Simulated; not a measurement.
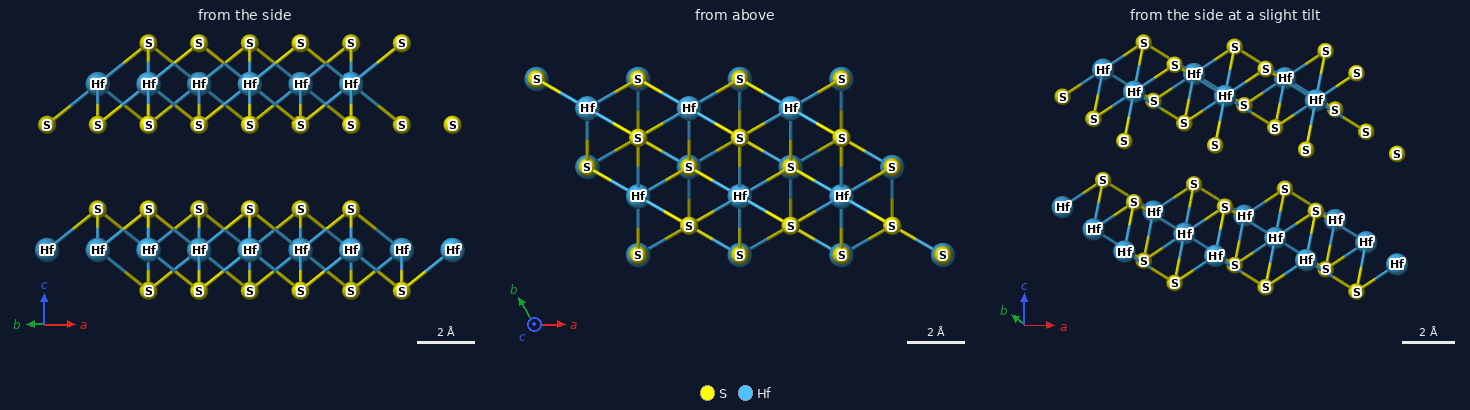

A ball-and-stick picture of a periodic slab, seen from the side, from above and from the side at a slight tilt. The surface normal points up in side views; the vacuum is left out. 3×2 cells are drawn in the plane, with atoms at the edges repeated.

The cell holds 2 Hf, 4 S.

> Name the terminations.

The top face ends in S, the bottom face in S. The two faces are alike.

> Give the thickness from the bottom atom to the top atom.

About 9 Å from the lowest to the highest atom.

> What is the stacking of atomic planes, top to bottom?

Six planes: S / Hf / S / S / Hf / S.

Provenance: a structure based on an entry of the Materials Project, from which a slab or single sheet was cut. The atoms were relaxed in a fixed cell with DFT PBE+D3(BJ), scalar-relativistic, plane waves, PAW.

Timing: the PBE+D3(BJ) relaxation behind this (6 atoms in its input) needed 2.5 min on 2 threads of Arm Neoverse V2, with a peak memory of 0.92 GiB. The host was shared with other jobs. The program was a development build.
